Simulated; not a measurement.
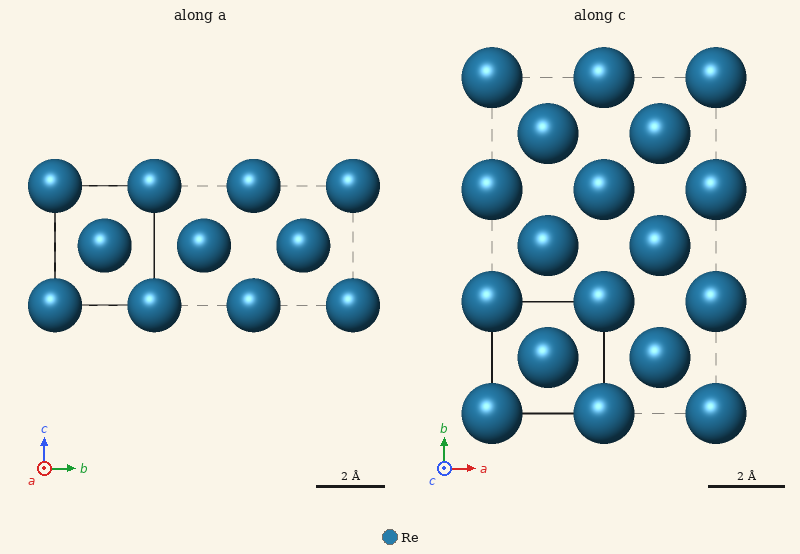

Shown here is a spheres-only view of the crystal, taken along the a axis and along the c axis. The conventional unit cell (solid box) is repeated to 2×3×1 cells.

Re, space group I4/mmm (No. 139), a = 2.95 Å, b = 2.95 Å, c = 3.54 Å, α = 90.00°, β = 90.00°, γ = 90.00°.

Theory: DFT PBEsol, scalar-relativistic, plane waves, PAW. Numerical settings: a plane-wave cutoff of 420 eV, k-points about 0.13 Å⁻¹ apart, Gaussian smearing of 0.15 eV, no spin polarisation.

Question: How large a gap does the method give, if there is one?

Answer: A metal: bands cross the Fermi level.

Question: Which way would the volume go on relaxing?

Answer: The computed pressure is -16.6 GPa (stretched: it would shrink). The stress isn't hydrostatic: its largest component is 22.9 GPa in size.

The starting point was a structure as deposited in the Crystallography Open Database. The cell was then strained or its atoms displaced on purpose. A calculation with the program used it as input.

At this level of theory the cell isn't at rest (stretched, at -17 GPa), so its distances can differ from those at equilibrium, the more so the softer the solid.

Run time: a run of the PBEsol single point behind this took 12 s of wall time on one thread of Arm Neoverse V1, with a peak memory of 0.42 GiB. Launch command: `dft run input.yaml --threads 1 --pin off --max-ram 2560MiB --backend cpu --events-out ev --progress --plain --runs-dir out`. The host was shared with other jobs. The program was a development build.
